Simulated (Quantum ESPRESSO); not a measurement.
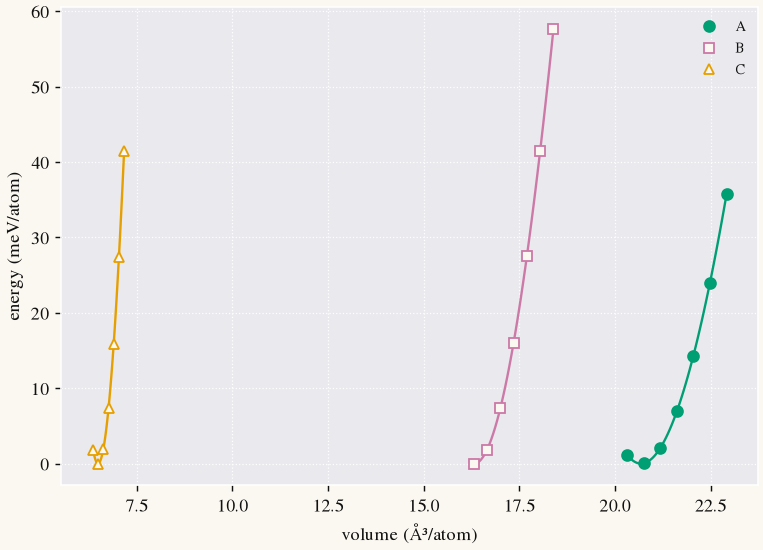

Plotted: energy against volume, with one curve for each compound, for Be₂C, Mg₂Ge and PbF₂ (all in space group Fm-3m (No. 225)). The labels are replaced by letters.

How it was computed, with Quantum ESPRESSO 7.5: plane-wave DFT, no spin polarisation; energies at scaled volumes of the given cell, shape and fractions fixed, counted from the fit's minimum, third-order Birch-Murnaghan fit. Level: LDA.

occupations Fermi–Dirac; smearing width 0.05 eV; potentials GBRV 1.5 LDA; wave cutoff 612.3 eV; density cutoff 4898 eV.

> Which letter stands for which compound?

A: Mg2Ge; B: PbF2; C: Be2C.

Note: the fit and the printed pressures don't fully agree, or the minimum lies near the end of the range (PbF2); spin-orbit coupling left out, heavy elements (PbF2).

Cost: 9 timed runs behind this (inputs of 3 atoms) needed 10 s to 2 min of wall time each (median 12 s), on 2 MPI ranks of various Arm Neoverse and Intel Xeon processors. The hosts were shared with other jobs, which can slow a run.
